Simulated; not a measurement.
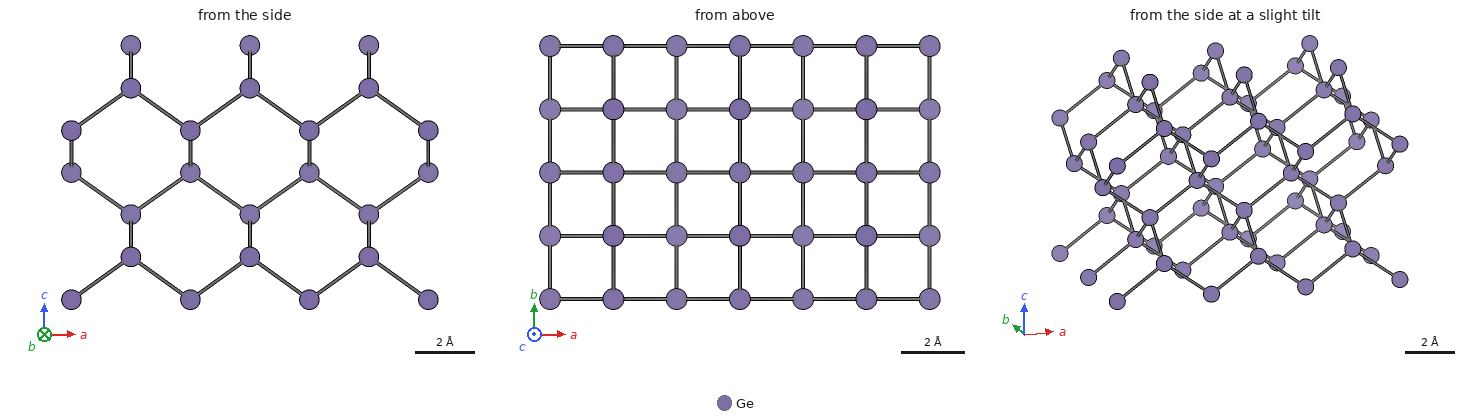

A ball-and-stick picture of a periodic slab, seen from the side, from above and from the side at a slight tilt. The surface normal points up in side views; the vacuum is left out. 3×2 cells are drawn in the plane, with atoms at the edges repeated.

The cell holds 7 Ge. The slab was cut from bulk Ge (Fd-3m).

> What is the thickness of the slab?

About 9 Å from the lowest to the highest atom.

> What layers make up the slab, from top to bottom?

Seven planes: Ge / Ge / Ge / Ge / Ge / Ge / Ge.

> Give the Miller indices of the face.

(1 0 0).

Method: DFT PBE, scalar-relativistic, plane waves, PAW; an energy cutoff of 420 eV, a 9×9×1 grid in reciprocal space, Gaussian smearing of 0.1 eV, no spin polarisation.

> How large is the work function at the top and at the bottom?

4.94 eV on both faces.

Its origin is a structure based on an entry of the Crystallography Open Database, from which, or from its relaxed cell, a slab was cut. The atoms were relaxed in a fixed cell with the program, DFT PBE, scalar-relativistic, plane waves, PAW.

Timing: the PBE relaxation behind this (7 atoms in its input) took 4.6 min (wall time) on one thread of Intel Xeon at 2.5 GHz (Skylake/Cascade Lake), with a peak memory of 0.77 GiB. The host was shared with other jobs. The program was a development build.
